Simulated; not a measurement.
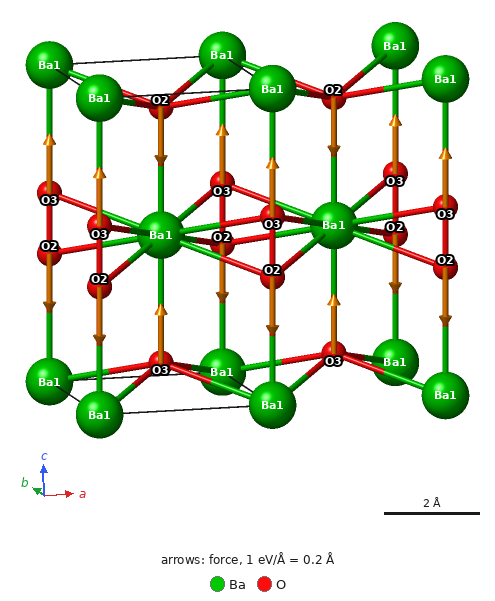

Starting geometry of solid BaO₂ (set up in I4/mmm) with the computed forces as orange arrows. A ball-and-stick model of the conventional cell (2 times the calculation's cell), repeated 2 × 1 × 1 with one cell outlined, seen slightly off an axis. Lengths and directions refer to the drawn axes.

Method: DFT, PAW plane waves, r2SCAN.

The input:
```yaml
crystal:
  lattice:
    - [0.0, 3.813469, 0.0]
    - [3.813469, 0.0, 0.0]
    - [1.906734, 1.906734, -3.414971]
  atoms:
    - { symbol: Ba, position: [0.0, 0.0, 0.0] }
    - { symbol: O, position: [0.404, 0.404, 0.192] }
    - { symbol: O, position: [0.596, 0.596, 0.808] }
  symmetry: { tolerance: 0.0003 }
kpoints:
  mp_grid: { grid: [5, 5, 5], shift: [0, 0, 0] }
magnetization:
  spin_polarized: false
scf:
  occupations: { method: methfessel_paxton, width: 0.114 }
hamiltonian:
  pseudopotentials: { kind: paw }
  xc: r2scan
basis:
  ecutwfc: 500
output:
  forces: true
  stress: true
  eigenvalues: true
  write_density: true
  write_potential: true
  elf: true
  volumetric_format: npy
relax:
  max_steps: 40
  cell: {}
```

Launched with:
```bash
dft run input.yaml --threads 1 --pin off --max-ram 2560MiB --backend cpu --events-out ev --progress --plain --runs-dir out
```

### What follows when this structure is relaxed?

It isn't relaxed: the largest force vector, on O atoms, is 6.48 eV/Å. The atoms end up moving mostly along the starting forces (cosine between the two patterns 1.00). The largest moves relative to the cell, 0.082 Å, are those of O2 and O3. O3 goes along +c. Ba stays in place. The volume changes by +0.2 %, with a = b 3.813 → 3.811 Å (−0.1 %), c 6.830 → 6.856 Å (+0.4 %). Among the contacts that change: O2–O3 1.311 → 1.480 Å, Ba1–O2 2.759 → 2.688 Å, Ba1–O2 (another image) 2.775 → 2.794 Å. Bond angles that change, for instance: Ba1–O2–Ba1 152.7° → 149.3°. The space group stays I4/mmm (No. 139). The energy falls by 0.468 eV per cell of the calculation in 5 accepted moves (6 points after the start). The largest force component goes from 6.5 to 0.004 eV/Å. The pressure goes from 7.78 to 0.01 GPa. The SCF was repeated once at an unchanged geometry on a basis and grid sized afresh for the cell, which shifted the energy by 0.1 meV per cell of the calculation at most.

The run behind this (3 atoms in its input) took 12 s on one thread of Intel Xeon 6975P-C (Granite Rapids), with a peak memory of 0.5 GiB. The host was shared, so the time is rough. The program was a development build.
